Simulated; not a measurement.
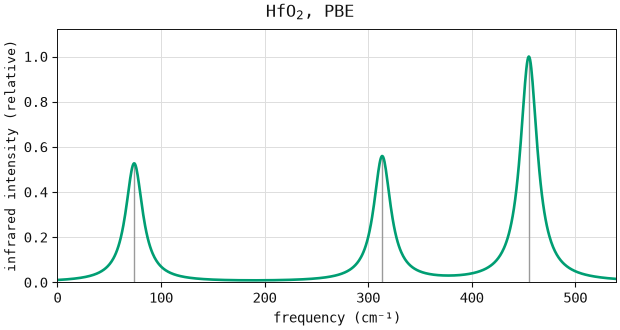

Figure. Infrared spectrum of the zone-centre phonons for HfO₂, space group P4_2/nmc (No. 137). Lines are broadened by Lorentzians of 20 cm⁻¹ full width; the spectrum is scaled to its strongest line. These are zero-field (TO) frequencies; inactive modes don't show.

The strongest infrared line is at 455.2 cm⁻¹, followed by 313.6 (56 % of it) and 74.1 (53 % of it).

Calculation: infrared-active and silent optical phonons at the zone centre of an insulator with atoms at rest in the given cell, intensity summed over the level, zero macroscopic field, imaginary frequencies are negative; PAW. Level: PBE, no spin polarisation.

```json
{"setting": "wave cutoff", "value": "420 eV"}
{"setting": "k mesh", "value": "6×6×6"}
{"setting": "occupations", "value": "fixed"}
{"setting": "pressure", "value": "5 GPa"}
```

Starting cell:
```
Hf O
1.0
     3.58047    0.00000    0.00000
     0.00000    3.58047    0.00000
     0.00000    0.00000    5.19131
Hf O
2 4
Direct
  0.50000 0.50000 0.50000
  0.00000 0.00000 0.00000
  0.00000 0.50000 0.69929
  0.50000 0.00000 0.80071
  0.50000 0.00000 0.30071
  0.00000 0.50000 0.19929
```

Input file:
```
crystal:
  lattice:
    - [3.5804709376, 0.0, 0.0]
    - [0.0, 3.5804709376, 0.0]
    - [0.0, 0.0, 5.1913086883]
  atoms:
    - { symbol: Hf, position: [0.5, 0.5, 0.5] }
    - { symbol: Hf, position: [0.0, 0.0, 0.0] }
    - { symbol: O, position: [0.0, 0.5, 0.6992917068] }
    - { symbol: O, position: [0.5, 0.0, 0.8007082932] }
    - { symbol: O, position: [0.5, 0.0, 0.3007082932] }
    - { symbol: O, position: [0.0, 0.5, 0.1992917068] }
basis:
  ecutwfc: 420
kpoints:
  mp_grid: { grid: [6, 6, 6] }
hamiltonian:
  xc: pbe
scf:
  occupations: { method: fixed }
output:
  eigenvalues: true
phonons:
  method: dfpt
  dielectric: true
  rigid_motions: translations
  eigenvectors: true
```

Launched with:
```bash
dft run input.yaml --threads 1 --pin off --max-ram 3072MiB --backend cpu --events-out ev --progress --plain --runs-dir out
```

Cost: the PBE phonon run behind this took 11 min (wall time) on one thread of AMD EPYC 7R43 (Zen 3), with a peak memory of 1.6 GiB. The host was shared, so the time is rough. The program was a development build.
